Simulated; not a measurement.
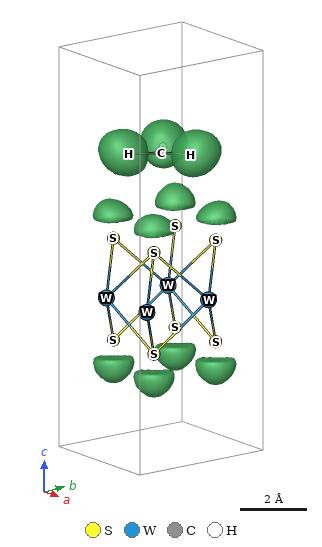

*H₃W₄CS₈ (slab). Isosurface of the electron localisation function at 0.9 (green), seen slightly off an axis. Core shells and regions of very low density are left out. Sticks mark near contacts.*

Spin-polarised.

These are results of an electronic-structure code, DFT PBE+D3(BJ), scalar-relativistic, plane waves, PAW, not measurements.

Core electrons are frozen (PAW), and the valence fields are smoothed inside the atomic spheres.

```yaml
crystal:
  lattice:
    - [6.31441, 0.00000, 0.00000]
    - [-3.15720, 5.46844, 0.00000]
    - [0.00000, 0.00000, 21.51807]
  atoms:
    - { symbol: S, position: [0.66667, 0.33333, 0.37178] }
    - { symbol: S, position: [0.66667, 0.83333, 0.37178] }
    - { symbol: S, position: [0.16667, 0.33333, 0.37178] }
    - { symbol: S, position: [0.16667, 0.83333, 0.37178] }
    - { symbol: W, position: [0.33340, 0.16681, 0.44514] }
    - { symbol: W, position: [0.33342, 0.66660, 0.44514] }
    - { symbol: W, position: [0.83333, 0.16667, 0.44481] }
    - { symbol: W, position: [0.83319, 0.66658, 0.44514] }
    - { symbol: S, position: [0.66689, 0.33306, 0.51830] }
    - { symbol: S, position: [0.66694, 0.83383, 0.51830] }
    - { symbol: S, position: [0.16617, 0.33311, 0.51830] }
    - { symbol: S, position: [0.16667, 0.83333, 0.51847] }
    - { symbol: C, position: [0.50000, 0.50000, 0.64953] }
    - { symbol: H, position: [0.69805, 0.60960, 0.65086] }
    - { symbol: H, position: [0.39040, 0.58845, 0.65086] }
    - { symbol: H, position: [0.41155, 0.30195, 0.65086] }
```

What do the ELF domains correspond to?

The surface consists of three regions around hydrogen nuclei and eight lobes on S, pointing away from the bonds (lone pairs), counted in one cell of 16 atoms. Counts are for one cell; the picture repeats the cell along the surface. Along the contacts the grid gives the following. C–H (1.09 Å): the ELF climbs to about 1 towards the hydrogen, as it does in any bond to H; an ordinary covalent bond to hydrogen. W–S (2.41 Å): the ELF peaks at about 0.85 in the valence shell of S, 0.8 Å from its nucleus, and is about 0.50 at the midpoint.

Does the calculation give a band gap?

It is gapped, with a Kohn–Sham gap of 1.4 eV at the computed k-points, an upper bound to the gap of this method.

The PBE+D3(BJ) relaxation behind this (16 atoms in its input) took 4.9 min (wall time) on 4 threads of Intel Xeon at 2.5 GHz (Skylake/Cascade Lake), with a peak memory of 1.6 GiB. The command was `dft run input.yaml --threads 4 --pin off --max-ram 10240MiB --backend cpu --events-out ev --progress --plain --runs-dir out`. The host was shared, and the program was a development build.
